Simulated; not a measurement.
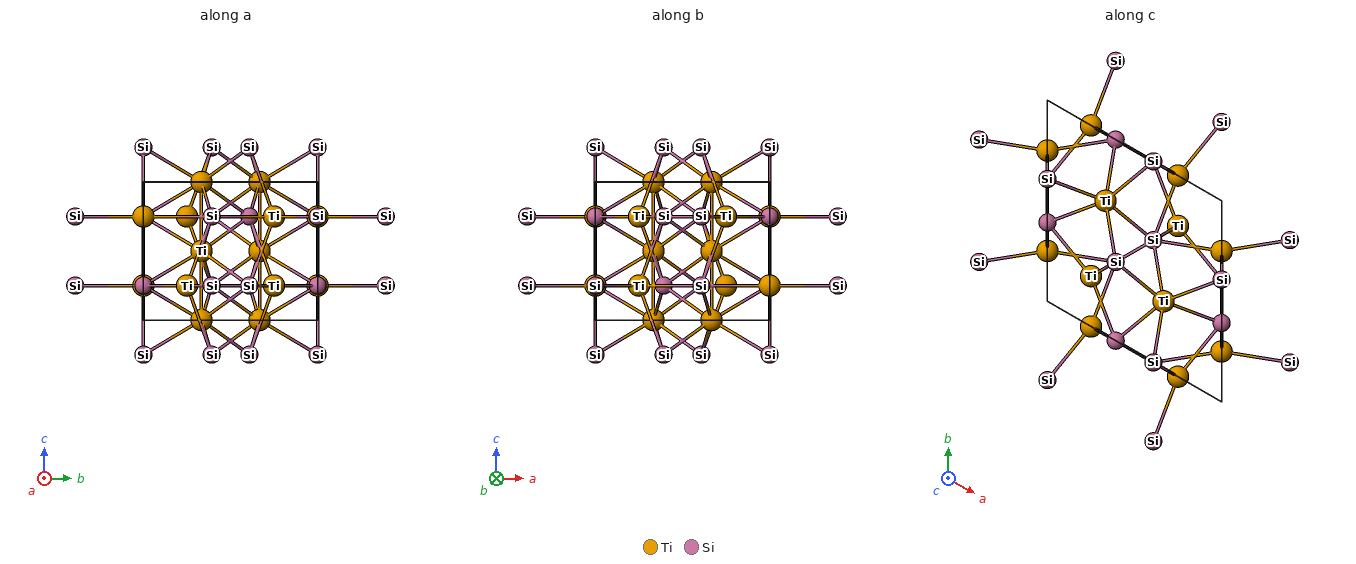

Ball-and-stick representation of a periodic structure, projected along the a axis, along the b axis and along the c axis. The wireframe shows the conventional unit cell. Some atoms of the next cells are drawn as well.

The lattice constants are a = 7.470 Å, b = 7.470 Å, c = 5.130 Å, α = 90.00°, β = 90.00°, γ = 120.00°.

Connected in the drawing: Si–Ti up to 3.23 Å, Ti–Ti up to 2.94 Å (cut-off distances).

The composition is Ti₅Si₃.

### What space-group symmetry does the structure have?

P6_3/mcm (No. 193), with Ti on 4d, Ti on 6g and Si on 6g.

### How far does the bonding extend?

The bonds build a three-dimensional framework.

The structure comes from a structure as deposited in the Crystallography Open Database. It is drawn as it came out of a relaxation with DFT PBE, scalar-relativistic, plane waves, PAW.

Cost: the PBE cell relaxation behind this (16 atoms in its input) took 58 s of wall time on 4 threads of Intel Xeon Platinum 8259CL (Skylake/Cascade Lake), with a peak memory of 1.3 GiB. The host was shared, and the program was a development build.
